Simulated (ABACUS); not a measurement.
# PtS2: single-point calculation at one volume of an equation of state (part 2 of 2)

Continued. System: PtS2 (3 atoms in the cell). Method: Kohn-Sham DFT of a periodic cell, PBE, PseudoDojo NC SR 0.4.1 PBE standard, no spin polarisation (ABACUS 3.10.1); cutoff 1360.57 eV, 9×9×5 k-mesh, fermi-dirac of 0.05 eV. The structure derives from an entry of the Crystallography Open Database. It belongs to a series of runs on one base structure; here: volume scaled by 1.06.

## What the program printed, continued
```
----------------------------------------------------------
 E_KohnSham     -305.3797912674      -4154.9052152879
 E_Harris       -305.3819673502      -4154.9348224132
 E_Fermi        0.7665347148         10.4292398355
----------------------------------------------------------

 LCAO ALGORITHM --------------- ION=   1  ELEC=   8--------------------------------

 Density error is 2.46759012222e-06
----------------------------------------------------------
     Energy           Rydberg                 eV
----------------------------------------------------------
 E_KohnSham     -305.3797912711      -4154.9052153371
 E_Harris       -305.3797154988      -4154.9041844021
 E_Fermi        0.7665280691         10.4291494172
----------------------------------------------------------

 LCAO ALGORITHM --------------- ION=   1  ELEC=   9--------------------------------

 Density error is 6.81597338717e-07
----------------------------------------------------------
     Energy           Rydberg                 eV
----------------------------------------------------------
 E_KohnSham     -305.3797912711      -4154.9052153379
 E_Harris       -305.3798436401      -4154.9059278547
 E_Fermi        0.7665292721         10.4291657848
----------------------------------------------------------

 LCAO ALGORITHM --------------- ION=   1  ELEC=  10--------------------------------

 Density error is 1.04204376666e-07
----------------------------------------------------------
     Energy           Rydberg                 eV
----------------------------------------------------------
 E_KohnSham     -305.3797912711      -4154.9052153375
 E_Harris       -305.3797856318      -4154.9051386115
 E_Fermi        0.7665293202         10.4291664387
----------------------------------------------------------

 LCAO ALGORITHM --------------- ION=   1  ELEC=  11--------------------------------

 Density error is 2.28519628449e-08
----------------------------------------------------------
     Energy           Rydberg                 eV
----------------------------------------------------------
 E_KohnSham     -305.3797912712      -4154.9052153383
 E_KS(sigma->0) -305.3797909732      -4154.9052112849
 E_Harris       -305.3797929452      -4154.9052381145
 E_band         -25.1054001177       -341.5764921710
 E_one_elec     -161.0748447589      -2191.5356931871
 E_Hartree      91.0754903251        1239.1456165651
 E_xc           -60.1995017466       -819.0562405142
 E_Ewald        -175.1809344949      -2383.4588900952
 E_entropy(-TS) -0.0000005958        -0.0000081068
 E_descf        0.0000000000         0.0000000000
 E_exx          0.0000000000         0.0000000000
 E_Fermi        0.7665293577         10.4291669489
----------------------------------------------------------

 charge density convergence is achieved
 final etot is -4154.9052153 eV
 EFERMI = 10.429166949 eV

 STATE ENERGY(eV) AND OCCUPATIONS    NSPIN == 1
 1/50 kpoint (Cartesian) = 0.0000 0.0000 0.0000 (1658 pws)
       1       -89.4231     0.00493827
       2       -43.6159     0.00493827
       3       -43.6159     0.00493827
       4       -43.3926     0.00493827
       5       -5.06871     0.00493827
       6       -2.17254     0.00493827
       7        3.42538     0.00493827
       8        3.42538     0.00493827
       9        3.58398     0.00493827
      10        6.37083     0.00493827
      11        6.37083     0.00493827
      12        8.36541     0.00493827
      13        8.88540     0.00493827
      14        8.88540     0.00493827
      15        9.89838     0.00493815
      16        12.2803    4.11879e-19
      17        12.2803    4.11879e-19
      18        15.1131    1.02299e-43
      19        15.4814    6.45974e-47

 2/50 kpoint (Cartesian) = -0.030756 0.017757 0.0000 (1654 pws)
       1       -89.4231      0.0296296
       2       -43.6180      0.0296296
       3       -43.6164      0.0296296
       4       -43.3924      0.0296296
       5       -4.91703      0.0296296
       6       -2.25929      0.0296296
       7        3.52941      0.0296296
       8        3.54744      0.0296296
       9        3.73949      0.0296296
      10        6.13069      0.0296296
      11        6.24859      0.0296296
      12        7.86242      0.0296296
      13        8.89789      0.0296296
      14        8.92391      0.0296296
      15        9.95343      0.0296274
      16        11.7517    9.65258e-14
      17        12.1735    2.09295e-17
      18        15.7834    9.23405e-49
      19        16.0307    6.57032e-51

 3/50 kpoint (Cartesian) = -0.061512 0.035514 0.0000 (1651 pws)
       1       -89.4230      0.0296296
       2       -43.6232      0.0296296
       3       -43.6178      0.0296296
       4       -43.3918      0.0296296
       5       -4.49332      0.0296296
       6       -2.46999      0.0296296
       7        3.79706      0.0296296
       8        3.81193      0.0296296
       9        4.20914      0.0296296
      10        5.36502      0.0296296
      11        6.04958      0.0296296
      12        7.25921      0.0296296
      13        8.68901      0.0296296
      14        8.73076      0.0296296
      15        9.56344      0.0296296
      16        11.4075    9.41302e-11
      17        12.1386    4.20253e-17
      18        15.7751    1.09051e-48
      19        17.1765    7.33216e-61

 4/50 kpoint (Cartesian) = -0.092267 0.053271 0.0000 (1649 pws)
       1       -89.4229      0.0296296
       2       -43.6292      0.0296296
       3       -43.6193      0.0296296
       4       -43.3912      0.0296296
       5       -3.90456      0.0296296
       6       -2.71351      0.0296296
       7        3.66687      0.0296296
       8        4.08098      0.0296296
       9        4.77603      0.0296296
      10        4.99739      0.0296296
      11        6.07592      0.0296296
      12        7.01762      0.0296296
      13        8.07727      0.0296296
      14        8.12824      0.0296296
      15        8.71927      0.0296296
      16        11.5362    7.18295e-12
      17        12.3608    4.94491e-19
      18        15.3355    7.17342e-45
      19        17.4588    2.58874e-63

 5/50 kpoint (Cartesian) = -0.12302 0.071027 0.0000 (1651 pws)
       1       -89.4228      0.0296296
       2       -43.6331      0.0296296
       3       -43.6204      0.0296296
       4       -43.3908      0.0296296
       5       -3.35750      0.0296296
       6       -2.94965      0.0296296
       7        3.02344      0.0296296
       8        4.21904      0.0296296
       9        5.08093      0.0296296
      10        5.73719      0.0296296
      11        6.51152      0.0296296
      12        6.97881      0.0296296
      13        7.27454      0.0296296
      14        7.42985      0.0296296
      15        7.91957      0.0296296
      16        11.6315    1.06859e-12
      17        12.5829    5.81486e-21
      18        15.3393    6.65682e-45
      19        16.7574    3.20410e-57

 6/50 kpoint (Cartesian) = -0.030756 0.053271 0.0000 (1653 pws)
       1       -89.4230      0.0296296
       2       -43.6215      0.0296296
       3       -43.6175      0.0296296
       4       -43.3920      0.0296296
       5       -4.62888      0.0296296
       6       -2.40655      0.0296296
       7        3.69834      0.0296296
       8        3.77835      0.0296296
       9        4.03087      0.0296296
      10        5.80593      0.0296296
      11        5.87731      0.0296296
      12        7.37847      0.0296296
      13        8.73135      0.0296296
      14        8.81286      0.0296296
      15        9.89988      0.0296289
      16        11.6099    1.64543e-12
      17        11.7858    4.88179e-14
      18        16.4176    2.86549e-54
      19        16.6092    6.20209e-56

[... levels at 44 further k points ...]

 correction force for each atom along direction 1 is 9.83010e-16
 correction force for each atom along direction 2 is 2.60902e-15
 correction force for each atom along direction 3 is -2.67159e-14
------------------------------------------------------------------------------------------
 TOTAL-FORCE (eV/Angstrom)
------------------------------------------------------------------------------------------
                       Pt1         0.0000000000         0.0000000000         0.0000000000
                        S1         0.0000000000         0.0000000000        -0.7517688894
                        S2         0.0000000000         0.0000000000         0.7517688894
------------------------------------------------------------------------------------------

----------------------------------------------------------------
 TOTAL-STRESS (KBAR)
----------------------------------------------------------------
        42.6371314256         0.0000000000        -0.0000000000
        -0.0000000000        42.6371314264        -0.0000000000
        -0.0000000000        -0.0000000000        58.9166121697
----------------------------------------------------------------
 TOTAL-PRESSURE: 48.063625 KBAR

 --------------------------------------------
 !FINAL_ETOT_IS -4154.9052153383308905 eV
 --------------------------------------------
```

## Standard output
```
ABACUS v3.10.1

               Atomic-orbital Based Ab-initio Computation at UStc

%%%%%%%%%%%%%%%%%%%%%%%%%%%%%%%%%%%%%%%%%%%%%%%%%%%%%%%%%%%%%%%%%%%%%%%%%%%%%%%%%%%%%%%%%%%%%%%%%%%%%%%%%
 Warning: the number of valence electrons in pseudopotential > 10 for Pt: [Xe] 4f14 5d9 6s1
 Pseudopotentials with additional electrons can yield (more) accurate outcomes, but may be less efficient.
 If you're confident that your chosen pseudopotential is appropriate, you can safely ignore this warning.
%%%%%%%%%%%%%%%%%%%%%%%%%%%%%%%%%%%%%%%%%%%%%%%%%%%%%%%%%%%%%%%%%%%%%%%%%%%%%%%%%%%%%%%%%%%%%%%%%%%%%%%%%

 UNIFORM GRID DIM        : 45 * 45 * 64
 UNIFORM GRID DIM(BIG)   : 9 * 9 * 16
 ---------------------------------------------------------
 Self-consistent calculations for electrons
 ---------------------------------------------------------
 SPIN    KPOINTS         PROCESSORS  THREADS     NBASE
 1       50              4           4           52
 ---------------------------------------------------------
 Use Systematically Improvable Atomic bases
 ---------------------------------------------------------
 ELEMENT ORBITALS        NBASE       NATOM       XC
 Pt      3s2p2d1f-7au    26          1
 S       2s2p1d-7au      13          2
 ---------------------------------------------------------
 Initial plane wave basis and FFT box
 ---------------------------------------------------------
 -------------------------------------------
 SELF-CONSISTENT :
 -------------------------------------------
 START CHARGE      : atomic
 ITER       ETOT/eV          EDIFF/eV         DRHO
 GE1     -4.15149367e+03   0.00000000e+00   8.0439e-02
 GE2     -4.15206965e+03  -5.75986601e-01   9.5423e-02
 GE3     -4.15485209e+03  -2.78244180e+00   2.0226e-02
 GE4     -4.15490506e+03  -5.29651659e-02   1.5832e-03
 GE5     -4.15490520e+03  -1.35702888e-04   5.2815e-04
 GE6     -4.15490522e+03  -1.96615477e-05   8.5118e-05
 GE7     -4.15490522e+03  -1.30022292e-07   2.3148e-05
 GE8     -4.15490522e+03  -4.91422530e-08   2.4676e-06
 GE9     -4.15490522e+03  -8.81669605e-10   6.8160e-07
 GE10    -4.15490522e+03   4.59396268e-10   1.0420e-07
 GE11    -4.15490522e+03  -8.45320069e-10   2.2852e-08
----------------------------------------------------------------
 TOTAL-STRESS (KBAR)
----------------------------------------------------------------
        42.6371314256         0.0000000000        -0.0000000000
        -0.0000000000        42.6371314264        -0.0000000000
        -0.0000000000        -0.0000000000        58.9166121697
----------------------------------------------------------------
 TOTAL-PRESSURE: 48.063625 KBAR
```

## File mulliken.txt
```
 0
CALCULATE THE MULLIkEN ANALYSIS FOR EACH ATOM
 Total charge:	30
Decomposed Mulliken populations
0                             Zeta of Pt              Spin 1
s                                      0              1.9972
s                                      1              0.7053
s                                      2             -0.0013
SUM OVER M+Zeta                                       2.7013

pz                                     0              1.9961
px                                     0              1.9940
py                                     0              1.9935
SUM OVER M                                            5.9836
pz                                     1              0.2083
px                                     1              0.2579
py                                     1              0.2399
SUM OVER M                                            0.7061
SUM OVER M+Zeta                                       6.6896

dz^2                                   0              1.8862
dxz                                    0              1.5467
dyz                                    0              1.5062
dx^2-y^2                               0              1.6641
dxy                                    0              1.5932
SUM OVER M                                            8.1964
dz^2                                   1              0.0130
dxz                                    1              0.0193
dyz                                    1              0.0032
dx^2-y^2                               1              0.0059
dxy                                    1              0.0019
SUM OVER M                                            0.0433
SUM OVER M+Zeta                                       8.2397

fz^3                                   0              0.0197
fxz^2                                  0              0.0222
fyz^2                                  0              0.0147
fzx^2-zy^2                             0              0.0292
fxyz                                   0              0.0347
fx^3-3*xy^2                            0              0.0215
f3yx^2-y^3                             0              0.0336
SUM OVER M                                            0.1756
SUM OVER M+Zeta                                       0.1756

SUM OVER M+Zeta+L                                    17.8062

Total Charge on atom:                 Pt             17.8062


1                              Zeta of S              Spin 1
s                                      0              1.8782
s                                      1              0.0150
SUM OVER M+Zeta                                       1.8932

pz                                     0              1.4707
px                                     0              1.3015
py                                     0              1.2297
SUM OVER M                                            4.0019
pz                                     1             -0.0075
px                                     1             -0.0169
py                                     1             -0.0030
SUM OVER M                                           -0.0273
SUM OVER M+Zeta                                       3.9745

dz^2                                   0              0.0406
dxz                                    0              0.0468
dyz                                    0              0.0408
dx^2-y^2                               0              0.0445
dxy                                    0              0.0565
SUM OVER M                                            0.2291
SUM OVER M+Zeta                                       0.2291

SUM OVER M+Zeta+L                                     6.0969

Total Charge on atom:                  S              6.0969


2                              Zeta of S              Spin 1
s                                      0              1.8782
s                                      1              0.0150
SUM OVER M+Zeta                                       1.8932

pz                                     0              1.4707
px                                     0              1.3015
py                                     0              1.2297
SUM OVER M                                            4.0019
pz                                     1             -0.0075
px                                     1             -0.0169
py                                     1             -0.0030
SUM OVER M                                           -0.0273
SUM OVER M+Zeta                                       3.9745

dz^2                                   0              0.0406
dxz                                    0              0.0468
dyz                                    0              0.0408
dx^2-y^2                               0              0.0445
dxy                                    0              0.0565
SUM OVER M                                            0.2291
SUM OVER M+Zeta                                       0.2291

SUM OVER M+Zeta+L                                     6.0969

Total Charge on atom:                  S              6.0969
```

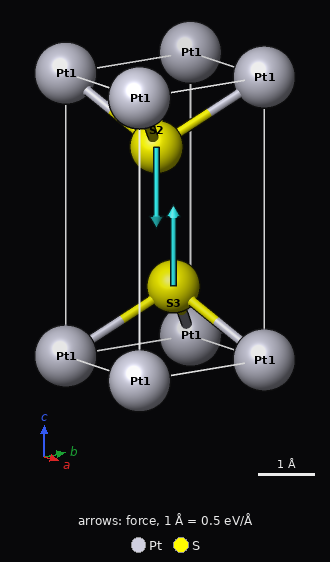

**Figure 1.** Forces on the atoms as teal arrows (ball-and-stick view of the cell of the calculation, seen at an oblique angle; atoms are numbered from 1 in the order of the input). The largest act on S2, S3 (0.75 eV/Å). The geometry is not a stationary point of this energy.

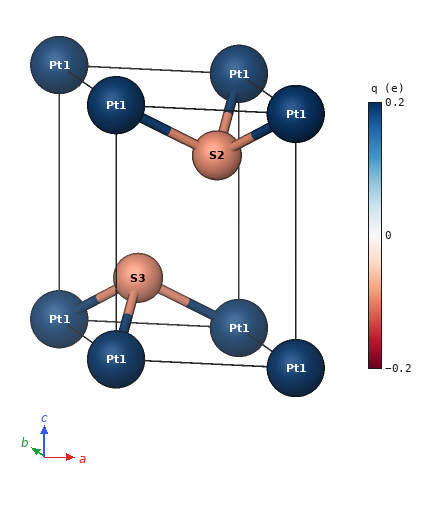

**Figure 2.** Mulliken charges, as the colour of each atom (ball-and-stick view of the cell of the calculation, seen slightly off an axis; atoms are numbered from 1 in the order of the input). By element: Pt +0.19 and S −0.10 e.

The run was set up as follows.

## Input
```
INPUT_PARAMETERS
suffix              PtS2
calculation         scf
basis_type          lcao
pseudo_dir          ./
orbital_dir         ./
symmetry            1
dft_functional      pbe
ecutwfc             100
pseudo_rcut         10
nspin               1
nbands              19
ks_solver           genelpa
smearing_method     fd
smearing_sigma      0.00367493
scf_thr             1e-07
scf_nmax            100
mixing_type         broyden
mixing_beta         0.7
cal_force           1
cal_stress          1
out_mul             1
```

## File STRU
```
ATOMIC_SPECIES
Pt 195.0840 Pt.upf
S 32.0600 S.upf

NUMERICAL_ORBITAL
Pt_confined-atom_7au_3s2p2d1f.orb
S_confined-atom_7au_2s2p1d.orb

LATTICE_CONSTANT
1.8897261246

LATTICE_VECTORS
3.6126921524 0.0000000000 0.0000000000
-1.8063460762 3.1286831800 0.0000000000
0.0000000000 0.0000000000 5.1376250896

ATOMIC_POSITIONS
Direct

Pt
0.0
1
0.0000000000 0.0000000000 0.0000000000 1 1 1

S
0.0
2
0.6666666667 0.3333333333 0.7730000000 1 1 1
0.3333333333 0.6666666667 0.2270000000 1 1 1
```

## File KPT
```
K_POINTS
0
Gamma
9 9 5 0 0 0
```

Command:
```bash
OMP_NUM_THREADS=1 mpirun -np 4 abacus > log
```

## Key numbers

| quantity | value |
| --- | --- |
| outcome | converged |
| space group (tolerance 0.01 Å) | P-3m1 (164) |
| electrons treated | 30 |
| free energy | −4154.9052 eV |
| Fermi energy | 10.429 eV |
| gap on the k-point mesh | 0.95 eV |
| pressure | 4.81 GPa |
| largest force (length of the vector) | 0.752 eV/Å |
| hardware | 4 threads of AMD EPYC (Zen 3), 24 GiB of memory available, shared host |

## Notes

Points of doubt noted for this run: home made orbitals. Spin–orbit coupling is left out, which matters for Pt.
